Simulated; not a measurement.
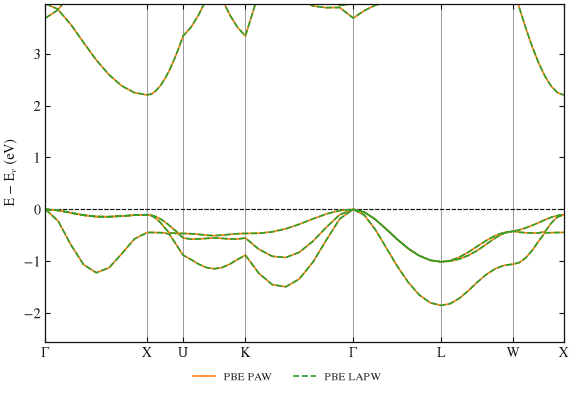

Band structures of BaS, space group Fm-3m (No. 225), 2 atoms in the cell, by two methods on the same cell. Each is counted from its own valence-band top.

### What changes from one method to the other?

The gap hardly changes: PBE PAW gives a gap of 2.21 eV along the path and PBE LAPW gives a gap of 2.21 eV along the path. Over the top 3 filled bands the two differ by 0.00 eV on average.

Settings. PBE PAW: DFT, PBE, PAW with the program's default frozen-core files, scalar-relativistic, no spin polarisation, 8×8×8 k mesh, 420 eV cutoff, Fermi-Dirac smearing of 0.02 eV. PBE LAPW: DFT, PBE, all-electron LAPW, scalar-relativistic, no spin polarisation, 8×8×8 k mesh, Fermi-Dirac smearing of 0.02 eV.

Of two timed runs behind this (inputs of 2 atoms), the shorter took 6.3 s of wall time and the longer 10 s, on one thread (processor not recorded). The program was a development build.
